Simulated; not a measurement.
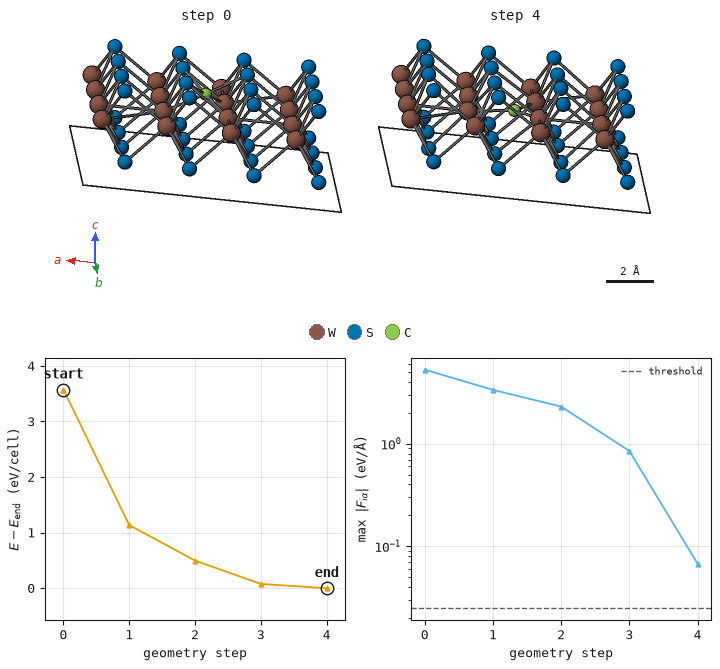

First and last geometry of a relaxation of a defect cell of composition W16CS32, with the history of the run. The picture is a ball-and-stick view of the cell of the calculation, outlined in the plane, without the vacuum (origin shifted), seen from a free direction.

Case: C interstitial, charge +0, atoms relaxed at the host's cell.

The calculation used DFT PBE+D3(BJ), scalar-relativistic, plane waves, PAW. Settings: plane-wave cutoff 420 eV; k-point mesh 2 × 2 × 2; occupations gaussian; smearing width 0.01 eV; no spin polarisation; atoms relaxed in a fixed cell; force threshold 0.025 eV/Å; at most 45 steps.

Question: Did the run converge, and what did it change?

Answer: The run was cut off at its time limit before it had confirmed the relaxation, so the last structure need not be the relaxed one. The energy falls by 3.575 eV per cell of the calculation in 4 geometry steps. The largest force component goes from 5.3 to 0.068 eV/Å. The atom that moves furthest relative to the layer's centre is the C atom (0.73 Å along the normal (−c)). Largest moves by element: C 0.73 Å, W 0.19 Å, S 0.12 Å. The lattice vectors keep their values. Near-neighbour distances that change, for instance: C–S 2.954 → 2.444 Å, C–S 2.004 → 2.439 Å, W–W 3.160 → 3.493 Å, W–W 3.160 → 3.001 Å. Among the angles between lasting bonds that change: W–C–W 106.5° → 120.0°, W–S–W 81.9° → 88.6°, W–S–W 81.9° → 77.4°. The run took 13 min on 4 threads of Arm Neoverse N1, on a shared host, peak memory 4.1 GiB.
